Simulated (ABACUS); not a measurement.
**Hg: 7 runs along one coordinate**

System: Hg (I4/mmm, 1 atom in the cell).
Method: Kohn-Sham DFT of a periodic cell, PBE, PseudoDojo NC SR 0.4.1 PBE standard, no spin polarisation (ABACUS 3.10.1).

The 7 runs differ only in the geometry, by an even scaling of the cell at fixed fractional positions. The structure derives from a Materials Project entry.

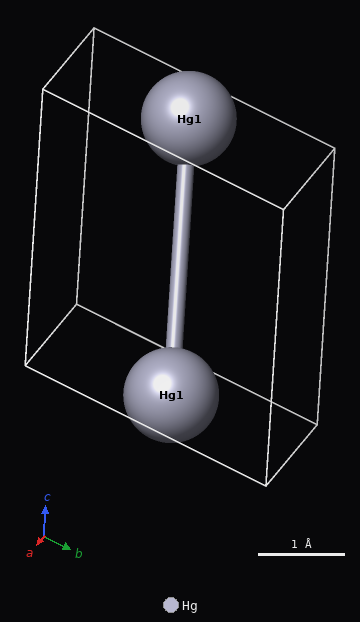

Figure 1. The structure of run 4 (ball-and-stick view of the cell of the calculation, seen slightly off an axis; atoms are numbered from 1 in the order of the input).

### The input of run 4
```
INPUT_PARAMETERS
suffix              Hg
calculation         scf
basis_type          pw
pseudo_dir          ./
symmetry            1
dft_functional      pbe
ecutwfc             66
pseudo_rcut         10
nspin               1
nbands              14
ks_solver           dav
smearing_method     fd
smearing_sigma      0.00367493
scf_thr             1e-08
scf_nmax            100
mixing_type         broyden
mixing_beta         0.7
cal_force           1
cal_stress          1
kpar                4
```

### File STRU of run 4
```
ATOMIC_SPECIES
Hg 200.5920 Hg.upf

LATTICE_CONSTANT
1.8897261246

LATTICE_VECTORS
-1.8767364354 1.8767364354 1.9168448550
1.8767364354 -1.8767364354 1.9168448550
1.8767364354 1.8767364354 -1.9168448550

ATOMIC_POSITIONS
Direct

Hg
0.0
1
0.5000000000 0.5000000000 0.0000000000 1 1 1
```

### File KPT of run 4
```
K_POINTS
0
Gamma
10 10 10 0 0 0
```

Command:
```bash
OMP_NUM_THREADS=1 mpirun -np 4 abacus > log
```

Lattice vectors (Å) and fractional positions of run 4:
```
  -1.876736    1.876736    1.916845
   1.876736   -1.876736    1.916845
   1.876736    1.876736   -1.916845
Hg  0.500000  0.500000  0.000000
```

Run 3 differs from it as follows:
```diff
--1.8767364354 1.8767364354 1.9168448550
-1.8767364354 -1.8767364354 1.9168448550
-1.8767364354 1.8767364354 -1.9168448550
+-1.8641405093 1.8641405093 1.9039797368
+1.8641405093 -1.8641405093 1.9039797368
+1.8641405093 1.8641405093 -1.9039797368
```

### Results, with one run withheld

| run | volume per atom (Å³) | free energy per atom, from the lowest run given (meV) | pressure (GPa) |
| --- | --- | --- | --- |
| 1 | 25.385 | 28.22 | 2.71 |
| 2 | 25.925 | 20.13 | 2.15 |
| 3 | 26.465 | ? | ? |
| 4 | 27.006 | 8.53 | 1.36 |
| 5 | 27.546 | 4.56 | 1.01 |
| 6 | 28.086 | 1.74 | 0.67 |
| 7 | 28.626 | 0.00 | 0.38 |

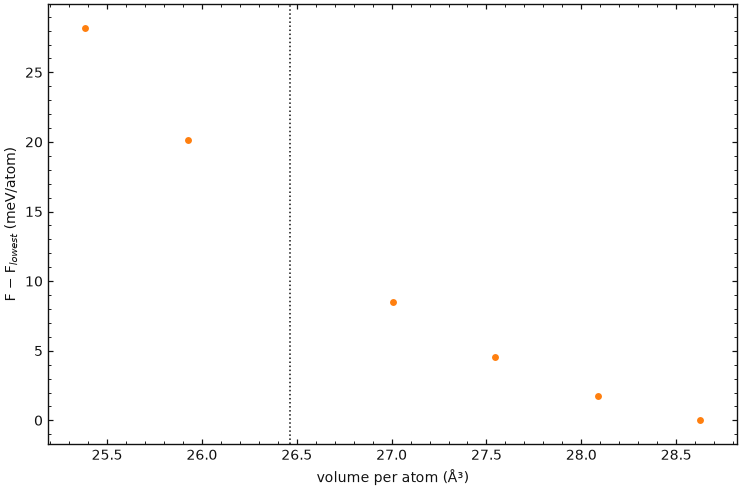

Figure 2. Free energy per atom of the runs given; the dotted line marks run 3.

Estimate the energy of run 3 from the others.

A cubic polynomial in V^(−2/3) (the Birch–Murnaghan form), fitted to the 6 runs given, misses them by at most 0.05 meV per atom. With x = V^(−2/3) − 0.11096 Å⁻², it reads F = 8.0779 + 2978.6 x + 2.4697e+05 x² + 5.3178e+05 x³ (meV per atom). At run 3 it gives 13.64 meV per atom, and the run itself gives 13.67. The slope of the fit gives a pressure −dF/dV of 1.72 GPa there, and the run prints 1.72 GPa. The fit has no minimum inside this range.

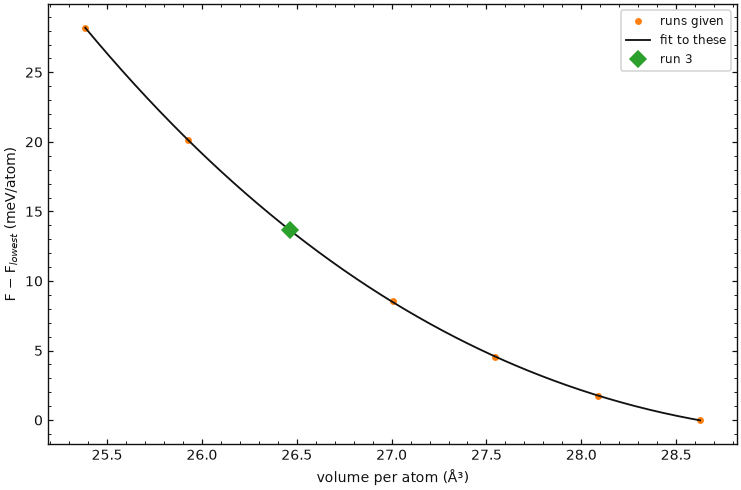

Figure 3. The fit and the withheld run.

### Some lines of the output (run 3)
```
[...]
                          Volume (Bohr^3) = 178.598
                             Volume (A^3) = 26.4654
 E_Fermi        0.9404191310         12.7950586895
 E_Fermi        0.9306550480         12.6622115255
 E_Fermi        0.9318084785         12.6779047526
 E_Fermi        0.9306982407         12.6627991926
 E_Fermi        0.9306314868         12.6618909592
 E_KS(sigma->0) -333.2396122000      -4533.9575252297
 E_Fermi        0.9306360905         12.6619535957
 final etot is -4533.9587313 eV
 EFERMI = 12.661953596 eV
 TOTAL-PRESSURE: 17.187177 KBAR
 !FINAL_ETOT_IS -4533.9587313254687615 eV
```

Notes: Spin–orbit coupling is left out, which matters for Hg.

Time and hardware: 7 timed runs behind this (PBE equation of state) took 4.4 to 6.8 s of wall time each (median 4.7 s), on 4 MPI ranks of AMD EPYC 9R45 (Zen 5). The hosts were shared, so the times are rough.
